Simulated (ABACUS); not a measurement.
# Electronic-structure run of MnS (part 1 of 3)

MnS (P6₃mc, 4 atoms in the cell), computed with Kohn-Sham DFT of a periodic cell, r2SCAN, SG15 ONCV 1.2 PBE, spin-polarised (ABACUS 3.10.1).

The structure derives from a Materials Project entry.

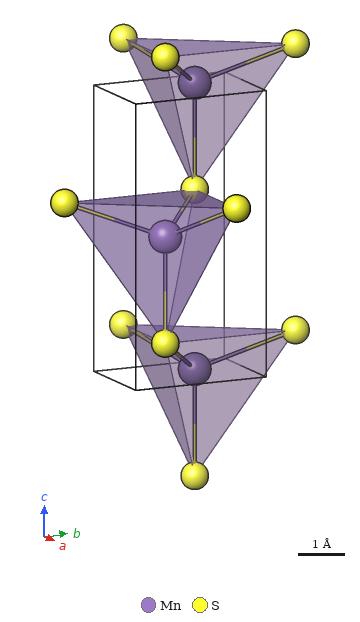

Figure 1. The input geometry (polyhedral view of the cell of the calculation, seen slightly off an axis; polyhedra are completed across the faces of the cell). An atom can appear more than once, as a periodic image.

### Input
```python
"""ABACUS run from a structure file: ASE reads it, the script writes STRU, KPT and INPUT."""
import re
import subprocess
from ase.io import read
from ase.units import Bohr

atoms = read("MnS.cif")
atoms = atoms[(-atoms.numbers).argsort(kind="stable")]  # ABACUS lists atoms element by element
pseudo = {'Mn': 'Mn_ONCV_PBE-1.2.upf', 'S': 'S_ONCV_PBE-1.2.upf'}
orbital = {}
magmoms = [4.0, 4.0, 0.0, 0.0]
kmesh = [5, 5, 3]
params = {
    'suffix': 'MnS',
    'calculation': 'scf',
    'basis_type': 'pw',
    'pseudo_dir': './',
    'symmetry': 1,
    'dft_functional': 'MGGA_X_R2SCAN+MGGA_C_R2SCAN',
    'ecutwfc': 112,
    'pseudo_rcut': 7,
    'nspin': 2,
    'nbands': 36,
    'ks_solver': 'dav',
    'smearing_method': 'fd',
    'smearing_sigma': 0.00367493,
    'scf_thr': 1e-08,
    'scf_nmax': 100,
    'mixing_type': 'broyden',
    'mixing_beta': 0.4,
    'cal_force': 1,
    'cal_stress': 1,
    'mixing_tau': 1,
    'out_chg': 1,
    'kpar': 4,
}

symbols = atoms.get_chemical_symbols()
elements = list(dict.fromkeys(symbols))
lines = ["ATOMIC_SPECIES"] + [f"{e} {atoms.get_masses()[symbols.index(e)]:.4f} {pseudo[e]}" for e in elements]
if orbital:
    lines += ["", "NUMERICAL_ORBITAL"] + [orbital[e] for e in elements]
lines += ["", "LATTICE_CONSTANT", f"{1 / Bohr:.10f}", "", "LATTICE_VECTORS"]
lines += [" ".join(f"{x:.10f}" for x in v) for v in atoms.cell]
lines += ["", "ATOMIC_POSITIONS", "Direct"]
for e in elements:
    lines += ["", e, "0.0", str(symbols.count(e))]
    for i, p in enumerate(atoms.get_scaled_positions(wrap=False)):
        if symbols[i] == e:
            mag = "" if magmoms is None else " mag " + " ".join(str(x) for x in (magmoms[i] if isinstance(magmoms[i], list) else [magmoms[i]]))
            lines.append(" ".join(f"{x:.10f}" for x in p) + " 1 1 1" + mag)
open("STRU", "w").write("\n".join(lines) + "\n")
open("KPT", "w").write("K_POINTS\n0\nGamma\n%d %d %d 0 0 0\n" % tuple(kmesh))
open("INPUT", "w").write("INPUT_PARAMETERS\n" + "".join(f"{k:<20s}{v}\n" for k, v in params.items()))

done = subprocess.run(['mpirun', '-np', '4', 'abacus'])
if done.returncode:
    raise SystemExit(done.returncode)
log = open("OUT.MnS/running_scf.log").read()
print("final energy (eV):", re.findall(r"FINAL_ETOT_IS (\S+)", log))
```

### File MnS.cif
```
data_MnS
_cell_length_a 3.95357692
_cell_length_b 3.95357692
_cell_length_c 6.34252886
_cell_angle_alpha 90.00000000
_cell_angle_beta 90.00000000
_cell_angle_gamma 120.00000000
_space_group_name_H-M_alt 'P1'
_space_group_name_Hall 'P 1'
_space_group_IT_number 1
loop_
_space_group_symop_operation_xyz
'x,y,z'
loop_
_atom_site_label
_atom_site_type_symbol
_atom_site_symmetry_multiplicity
_atom_site_Wyckoff_symbol
_atom_site_fract_x
_atom_site_fract_y
_atom_site_fract_z
_atom_site_occupancy
Mn1 Mn 1 a 0.6666666667 0.3333333333 0.4988446700 1
Mn2 Mn 1 a 0.3333333333 0.6666666667 0.9988446700 1
S1 S 1 a 0.3333333333 0.6666666667 0.6261543000 1
S2 S 1 a 0.6666666667 0.3333333333 0.1261543000 1
```

### File INPUT
```
INPUT_PARAMETERS
suffix              MnS
calculation         scf
basis_type          pw
pseudo_dir          ./
symmetry            1
dft_functional      MGGA_X_R2SCAN+MGGA_C_R2SCAN
ecutwfc             112
pseudo_rcut         7
nspin               2
nbands              36
ks_solver           dav
smearing_method     fd
smearing_sigma      0.00367493
scf_thr             1e-08
scf_nmax            100
mixing_type         broyden
mixing_beta         0.4
cal_force           1
cal_stress          1
mixing_tau          1
out_chg             1
kpar                4
```

### File STRU
```
ATOMIC_SPECIES
Mn 54.9380 Mn_ONCV_PBE-1.2.upf
S 32.0600 S_ONCV_PBE-1.2.upf

LATTICE_CONSTANT
1.8897261258

LATTICE_VECTORS
3.9535769200 0.0000000000 0.0000000000
-1.9767884600 3.4238980485 0.0000000000
0.0000000000 0.0000000000 6.3425288600

ATOMIC_POSITIONS
Direct

Mn
0.0
2
0.6666666667 0.3333333333 0.4988446700 1 1 1 mag 4.0
0.3333333333 0.6666666667 0.9988446700 1 1 1 mag 4.0

S
0.0
2
0.3333333333 0.6666666667 0.6261543000 1 1 1 mag 0.0
0.6666666667 0.3333333333 0.1261543000 1 1 1 mag 0.0
```

### File KPT
```
K_POINTS
0
Gamma
5 5 3 0 0 0
```

Machine: 4 threads of Intel Xeon (Granite Rapids), 32 GiB of memory available, shared host.

Launch command:
```bash
OMP_NUM_THREADS=1 python run_abacus.py > log
```

### Output
```
ABACUS v3.10.1

               Atomic-orbital Based Ab-initio Computation at UStc

 ------------------------------------------------------------------------------------

 READING GENERAL INFORMATION
                           global_out_dir = OUT.MnS/
                           global_in_card = INPUT
                               pseudo_dir = ./
                              orbital_dir =
                                    DSIZE = 4
                                    GSIZE = 1

 READING UNITCELL INFORMATION
                                    ntype = 2
                  lattice constant (Bohr) = 1.88973
              lattice constant (Angstrom) = 1

 READING ATOM TYPE 1
                               atom label = Mn
                      L=0, number of zeta = 1
                      L=1, number of zeta = 1
                      L=2, number of zeta = 1
             number of atom for this type = 2
               magnetization of element 1 = 4

 READING ATOM TYPE 2
                               atom label = S
                      L=0, number of zeta = 1
                      L=1, number of zeta = 1
                      L=2, number of zeta = 1
             number of atom for this type = 2
               magnetization of element 2 = 0

                        TOTAL ATOM NUMBER = 4
DIRECT COORDINATES
    atom                   x                   y                   z     mag                  vx                  vy                  vz
taud_Mn1            0.6666666667        0.3333333333        0.4988446700  4.0000        0.0000000000        0.0000000000        0.0000000000
taud_Mn2            0.3333333333        0.6666666667        0.9988446700  4.0000        0.0000000000        0.0000000000        0.0000000000
taud_S1            0.3333333333        0.6666666667        0.6261543000  0.0000        0.0000000000        0.0000000000        0.0000000000
taud_S2            0.6666666667        0.3333333333        0.1261543000  0.0000        0.0000000000        0.0000000000        0.0000000000

                          Volume (Bohr^3) = 579.389
                             Volume (A^3) = 85.8565

 Lattice vectors: (Cartesian coordinate: in unit of a_0)
             +3.95358                  +0                  +0
             -1.97679             +3.4239                  +0
                   +0                  +0            +6.34253
 Reciprocal vectors: (Cartesian coordinate: in unit of 2 pi/a_0)
            +0.252936           +0.146032                  -0
                   -0           +0.292065                  -0
                   +0                  -0           +0.157666
 The esolver type has been set to : ksdft_pw

                PAO radial cut off (Bohr) = 7

 Read in pseudopotential file is Mn_ONCV_PBE-1.2.upf
                     pseudopotential type = NC
          exchange-correlation functional = PBE
                 nonlocal core correction = 0
                        valence electrons = 15
                                     lmax = 2
                           number of zeta = 0
                     number of projectors = 6
                           L of projector = 0
                           L of projector = 0
                           L of projector = 1
                           L of projector = 1
                           L of projector = 2
                           L of projector = 2
 XC functional updated to : MGGA_X_R2SCAN+MGGA_C_R2SCAN
          exchange-correlation functional = MGGA_X_R2SCAN+MGGA_C_R2SCAN
                PAO radial cut off (Bohr) = 7

 Read in pseudopotential file is S_ONCV_PBE-1.2.upf
                     pseudopotential type = NC
          exchange-correlation functional = PBE
                 nonlocal core correction = 0
                        valence electrons = 6
                                     lmax = 1
                           number of zeta = 0
                     number of projectors = 4
                           L of projector = 0
                           L of projector = 0
                           L of projector = 1
                           L of projector = 1
 XC functional updated to : MGGA_X_R2SCAN+MGGA_C_R2SCAN
          exchange-correlation functional = MGGA_X_R2SCAN+MGGA_C_R2SCAN
     initial pseudo atomic orbital number = 0
 The readin total magnetization is 8

 SETUP THE ELECTRONS NUMBER
            electron number of element Mn = 15
      total electron number of element Mn = 30
             electron number of element S = 6
       total electron number of element S = 12
            AUTOSET number of electrons:  = 42
                           occupied bands = 21
                                   NBANDS = 36
                                   NLOCAL = 36

%%%%%%%%%%%%%%%%%%%%%%%%%%%%%%%%%%%%%%%%%%%%%%%%%%%%%%%%%%%%%%%%%%%%%%%%%%%%%%%%%%%%%%%%%%%%%%%%%%%%%%%%%%
 Warning: the number of valence electrons in pseudopotential > 7 for Mn: [Ar] 3d5 4s2
 Pseudopotentials with additional electrons can yield (more) accurate outcomes, but may be less efficient.
 If you're confident that your chosen pseudopotential is appropriate, you can safely ignore this warning.
%%%%%%%%%%%%%%%%%%%%%%%%%%%%%%%%%%%%%%%%%%%%%%%%%%%%%%%%%%%%%%%%%%%%%%%%%%%%%%%%%%%%%%%%%%%%%%%%%%%%%%%%%%

 SETUP THE PLANE WAVE BASIS
 energy cutoff for charge/potential (unit:Ry) = 448
            fft grid for charge/potential = [ 54, 54, 81 ]
                        fft grid division = [ 1, 1, 1 ]
        big fft grid for charge/potential = [ 54, 54, 81 ]
                                     nbxx = 236196
                                     nrxx = 236196

 SETUP PLANE WAVES FOR CHARGE/POTENTIAL
                    number of plane waves = 92883
                         number of sticks = 1735

 PARALLEL PW FOR CHARGE/POTENTIAL
     PROC   COLUMNS(POT)             PW
        1           1735          92883
 --------------- sum -------------------
        1           1735          92883
                            number of |g| = 4042
                                  max |g| = 40.5184
                                  min |g| = 0

----------- Double Check Mixing Parameters Begin ------------
mixing_type: broyden
mixing_beta: 0.4
mixing_gg0: 1
mixing_gg0_min: 0.1
mixing_beta_mag: 1.6
mixing_gg0_mag: 0
mixing_ndim: 8
----------- Double Check Mixing Parameters End ------------

 LATTICE VECTORS: (CARTESIAN COORDINATE: IN UNIT OF A0)
             +3.95358                  +0                  +0
             -1.97679             +3.4239                  +0
                   +0                  +0            +6.34253
                       right hand lattice = 1
                                   NORM_A = 3.95358
                                   NORM_B = 3.95358
                                   NORM_C = 6.34253
                           ALPHA (DEGREE) = 90
                           BETA  (DEGREE) = 90
                           GAMMA (DEGREE) = 120

 The lattice vectors have been changed (STRU_SIMPLE.cif)

(for optimal symmetric configuration:)
                             BRAVAIS TYPE = 4
                     BRAVAIS LATTICE NAME = 04. Hexagonal cell
                                    ibrav = 4
                                    IBRAV = 4
                                  BRAVAIS = HEXAGONAL CELL
                       LATTICE CONSTANT A = 3.95358
                                C/A RATIO = 1.60425
Original cell was already a primitive cell.
                        ROTATION MATRICES = 24
              PURE POINT GROUP OPERATIONS = 6
                   SPACE GROUP OPERATIONS = 12
                                       C2 = 0
                                       C3 = 2
                                       C4 = 0
                                       C6 = 0
                                       S1 = 3
                                       S3 = 0
                                       S4 = 0
                                       S6 = 0
                              POINT GROUP = C_3v
                                       C2 = 1
                                       C3 = 2
                                       C4 = 0
                                       C6 = 2
                                       S1 = 6
                                       S3 = 0
                                       S4 = 0
                                       S6 = 0
               POINT GROUP IN SPACE GROUP = C_6v

 SETUP K-POINTS
                                    nspin = 2
                   Input type of k points = Monkhorst-Pack(Gamma)
                                   nkstot = 75
                       right hand lattice = 1
(for reciprocal lattice: )
                             BRAVAIS TYPE = 4
                     BRAVAIS LATTICE NAME = 04. Hexagonal cell
                                    ibrav = 4
                       right hand lattice = 1
(for k-lattice: )
                             BRAVAIS TYPE = 4
                     BRAVAIS LATTICE NAME = 04. Hexagonal cell
                                    ibrav = 4
                       right hand lattice = 1
                        ROTATION MATRICES = 24
                               nkstot_ibz = 10
K-POINTS REDUCTION ACCORDING TO SYMMETRY
     IBZ    DIRECT_X    DIRECT_Y    DIRECT_Z  WEIGHT  ibz2bz
       1  0.00000000  0.00000000  0.00000000  0.0133       0
       2 -0.20000000  0.20000000  0.00000000  0.0800       1
       3 -0.40000000  0.40000000  0.00000000  0.0800       2
       4 -0.20000000  0.40000000  0.00000000  0.0800       6
       5  0.40000000  0.40000000  0.00000000  0.0800       7
       6  0.00000000  0.00000000  0.33333333  0.0267      25
       7 -0.20000000  0.20000000  0.33333333  0.1600      26
       8 -0.40000000  0.40000000  0.33333333  0.1600      27
       9 -0.20000000  0.40000000  0.33333333  0.1600      31
      10  0.40000000  0.40000000  0.33333333  0.1600      32

                               nkstot now = 10
[... K-POINTS DIRECT COORDINATES: 10 rows ...]

           k-point number in this process = 3
       minimum distributed K point number = 2
[... stars of the k points ...]
                             nks(nspin=2) = 6
                          nkstot(nspin=2) = 20

[... K-POINTS CARTESIAN COORDINATES: 6 rows ...]

[... K-POINTS DIRECT COORDINATES: 6 rows ...]

 SETUP PLANE WAVES FOR WAVE FUNCTIONS
     energy cutoff for wavefunc (unit:Ry) = 112
              fft grid for wave functions = [ 54, 54, 81 ]
                    number of plane waves = 12923
                         number of sticks = 463

 PARALLEL PW FOR WAVE FUNCTIONS
     PROC   COLUMNS(POT)             PW
        1            463          12923
 --------------- sum -------------------
        1            463          12923

 SETUP NONLOCAL PSEUDOPOTENTIALS IN PLANE WAVE BASIS
 Mn non-local projectors:
 projector 1 L=0
 projector 2 L=0
 projector 3 L=1
 projector 4 L=1
 projector 5 L=2
 projector 6 L=2
 S non-local projectors:
 projector 1 L=0
 projector 2 L=0
 projector 3 L=1
 projector 4 L=1
      TOTAL NUMBER OF NONLOCAL PROJECTORS = 52

 Init Non-Local PseudoPotential table :
 Init Non-Local-Pseudopotential done.

                                     npwx = 11633

 -------------------------------------------
 SELF-CONSISTENT
 -------------------------------------------
                                 init_chg = atomic

 PW ALGORITHM --------------- ION=   1  ELEC=   1--------------------------------

 Notice: Threshold on eigenvalues was too large.
 hsover_error=0.42 > DRHO=0.204315
 Origin diag ethr = 0.01
 New diag ethr = 0.000486464
          total magnetism (Bohr mag/cell) = 9.95752
       absolute magnetism (Bohr mag/cell) = 9.95752
                        nelec for spin up = 25.9788
                      nelec for spin down = 16.0212

 Density error is 0.202464851224
                          Error Threshold = 0.000486464078839
----------------------------------------------------------
     Energy           Rydberg                 eV
----------------------------------------------------------
 E_KohnSham     -439.4002057739      -5978.3465008969
 E_Harris       -437.7900635504      -5956.4393920678
 E_Fermi        0.5430957571         7.3891968558
----------------------------------------------------------

 PW ALGORITHM --------------- ION=   1  ELEC=   2--------------------------------
          total magnetism (Bohr mag/cell) = 9.99999999901
       absolute magnetism (Bohr mag/cell) = 10.0014909601
                        nelec for spin up = 25.9999999995
                      nelec for spin down = 16.0000000005

 Density error is 0.0555021152301
                          Error Threshold = 0.00048205916958
----------------------------------------------------------
     Energy           Rydberg                 eV
----------------------------------------------------------
 E_KohnSham     -439.3944303983      -5978.2679228808
 E_Harris       -437.8894306321      -5957.7913505719
 E_Fermi        0.5915621118         8.0486154413
----------------------------------------------------------

 PW ALGORITHM --------------- ION=   1  ELEC=   3--------------------------------
          total magnetism (Bohr mag/cell) = 9.99998752816
       absolute magnetism (Bohr mag/cell) = 10.0000278496
                        nelec for spin up = 25.9999937641
                      nelec for spin down = 16.0000062359

 Density error is 0.0123728262474
                          Error Threshold = 0.000132147893405
----------------------------------------------------------
     Energy           Rydberg                 eV
----------------------------------------------------------
 E_KohnSham     -439.4574038706      -5979.1247209279
 E_Harris       -438.5917620297      -5967.3470594638
 E_Fermi        0.5973360289         8.1271736140
----------------------------------------------------------

 PW ALGORITHM --------------- ION=   1  ELEC=   4--------------------------------
          total magnetism (Bohr mag/cell) = 9.99999840481
       absolute magnetism (Bohr mag/cell) = 10.0004295486
                        nelec for spin up = 25.9999992024
                      nelec for spin down = 16.0000007976

 Density error is 0.00163979474036
                          Error Threshold = 2.94591101129e-05
----------------------------------------------------------
     Energy           Rydberg                 eV
----------------------------------------------------------
 E_KohnSham     -439.4713807287      -5979.3148858381
 E_Harris       -439.0886992311      -5974.1082369516
 E_Fermi        0.6065576471         8.2526401667
----------------------------------------------------------
```
